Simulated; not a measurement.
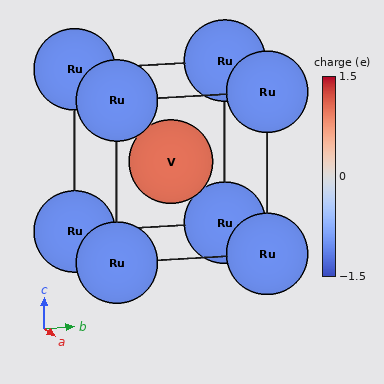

Spheres-only representation of a periodic structure, projected slightly off an axis. One simulation cell is outlined, and atoms on its boundary appear in each equivalent place. The atoms of this VRu cell are coloured by their Bader charge.

Level of theory and settings: DFT, PAW plane waves, PBE, plane waves up to 420 eV, the zone sampled with 11×11×11 points, Fermi-Dirac smearing of 0.1 eV, no spin polarisation.

Q: Which element is the most positive, and which the most negative?

A: Most positive: V; most negative: Ru. Charges: about V +1.0 e; Ru -1.0 e.

Provenance: a structure as deposited in the Crystallography Open Database, scaled to 103.0 % of the listed volume; not relaxed. It was run through an electronic-structure code as a DFT input.

At this level of theory the cell isn't at rest (stretched, at -6 GPa), so its distances can differ from those at equilibrium, the more so the softer the solid.

Cost: the run behind this (2 atoms in its input) needed 11 s of wall time on one thread of Intel Xeon Platinum 8488C (Sapphire Rapids), with a peak memory of 0.41 GiB. The host was shared, so the time is rough. The program was a development build.
